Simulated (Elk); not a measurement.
**Ge: 7 runs along one coordinate**

System: Ge (Cmcm, 2 atoms in the cell).
Method: Kohn-Sham DFT of a periodic cell, LDA, APW+lo converged, no spin polarisation (Elk 11.2.3 (patched build)).

The 7 runs differ only in the geometry, by an even scaling of the cell at fixed fractional positions. The structure derives from a Materials Project entry.

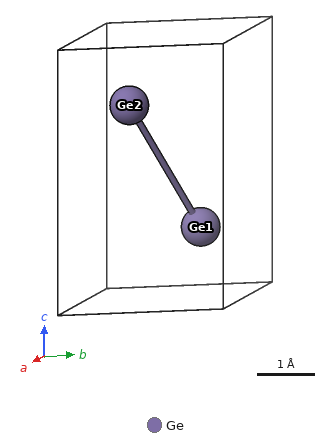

Figure 1. The structure of run 4 (ball-and-stick view of the cell of the calculation, seen slightly off an axis; atoms are numbered from 1 in the order of the input). An atom can appear more than once, as a periodic image.

## Input of run 4
```
tasks
  0

xctype
  3

rgkmax
  10.0

gmaxvr
  20.0

lmaxapw
  10

lmaxo
  10

nrmtscf
  1.5

nxlo
  2

lorbcnd
  .true.

nempty
  8

epspot
  1e-06

epsengy
  1e-05

maxscl
  120

stype
  3

swidth
  0.001837466

tforce
  .true.

sppath
  './'

avec
  2.81201248720 -4.90325274131 0.00000000000
  2.81201248720 4.90325274131 0.00000000000
  0.00000000000 0.00000000000 8.93386127103

atoms
  1
  'Ge.in'
  2
  0.3334466300 0.6665533700 0.2500000000   0.000 0.000 0.000
  0.6665533700 0.3334466300 0.7500000000   0.000 0.000 0.000

ngridk
  10 10 6
```

Command:
```bash
OMP_NUM_THREADS=2 elk
```

Lattice vectors (Å) and fractional positions of run 4:
```
   1.488053   -2.594690    0.000000
   1.488053    2.594690    0.000000
   0.000000    0.000000    4.727596
Ge  0.333447  0.666553  0.250000
Ge  0.666553  0.333447  0.750000
```

Run 2 differs from it as follows:
```diff
-  2.81201248720 -4.90325274131 0.00000000000
-  2.81201248720 4.90325274131 0.00000000000
-  0.00000000000 0.00000000000 8.93386127103
+  2.77400765973 -4.83698444559 0.00000000000
+  2.77400765973 4.83698444559 0.00000000000
+  0.00000000000 0.00000000000 8.81311861473
```

## Results, with one run withheld

| run | volume per atom (Å³) | free energy per atom, from the lowest run given (meV) |
| --- | --- | --- |
| 1 | 17.158 | 10.02 |
| 2 | 17.523 | ? |
| 3 | 17.888 | 0.00 |
| 4 | 18.253 | 0.92 |
| 5 | 18.618 | 5.28 |
| 6 | 18.984 | 12.71 |
| 7 | 19.349 | 22.91 |

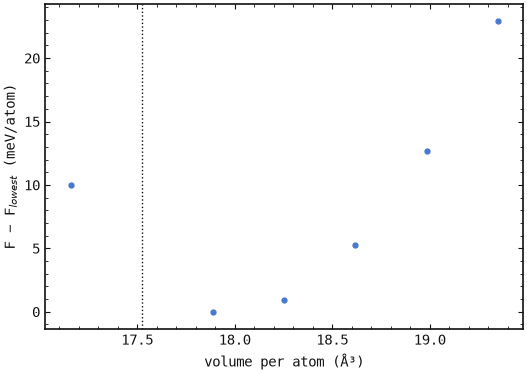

Figure 2. Free energy per atom of the runs given; the dotted line marks run 2.

Estimate the energy of run 2 from the others.

A cubic polynomial in V^(−2/3) (the Birch–Murnaghan form), fitted to the 6 runs given, misses them by at most 0.01 meV per atom. With x = V^(−2/3) − 0.14373 Å⁻², it reads F = 1.7783 − 1893.9 x + 4.737e+05 x² + 4.9562e+05 x³ (meV per atom). At run 2 it gives 2.89 meV per atom, and the run itself gives 2.90. The fit has its minimum at 17.977 Å³ per atom, where V d²F/dV² gives 80.2 GPa. Cell shape and fractional positions are held, so this is the stiffness under even scaling; the relaxed bulk modulus wasn't computed.

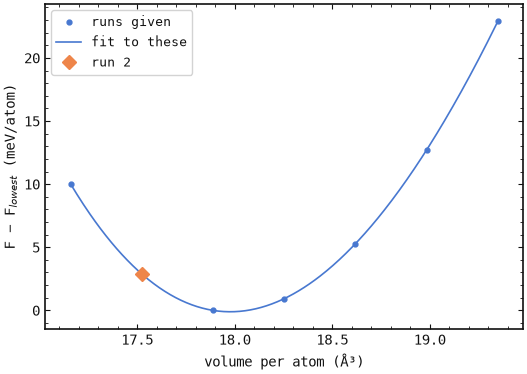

Figure 3. The fit and the withheld run.

## End of the output (run 2)
```
[...]



Charges :
 core                        :    36.00000000
 valence                     :    28.00000000
 interstitial                :    3.070145773
 muffin-tins (core leakage)
  species : 1 (Ge)
   atom 1                    :    30.46492711     (  0.3432921124E-03)
   atom 2                    :    30.46492711     (  0.3432921124E-03)
 total in muffin-tins        :    60.92985423
 total calculated charge     :    63.99931399
 total charge                :    64.00000000
 error                       :   0.6860124877E-03

┌──────────────────────────────┐
│ Self-consistent loop stopped │
└──────────────────────────────┘

Warning : core states of species 1 leak from the muffin-tin :   0.3432921124E-03

Wrote STATE.OUT

Forces :
 species :    1 (Ge)
  atom :    1
   Hellmann-Feynman          :     0.00000000   -0.00266421   -0.00000000
   IBS                       :    -0.00000000    0.00264788    0.00000000
   total force               :     0.00000000   -0.00001633    0.00000000
   total magnitude           :     0.00001633
  atom :    2
   Hellmann-Feynman          :    -0.00000000    0.00266421    0.00000000
   IBS                       :     0.00000000   -0.00264788   -0.00000000
   total force               :    -0.00000000    0.00001633    0.00000000
   total magnitude           :     0.00001633
```

The program warns: core states of species 1 leak from the muffin-tin.

Cost: 7 timed runs behind this (LDA equation of state; inputs of 2 atoms) took 2.6 to 3 min of wall time each (median 2.8 min), on 2 threads of Arm Neoverse V1. The hosts were shared with other jobs.
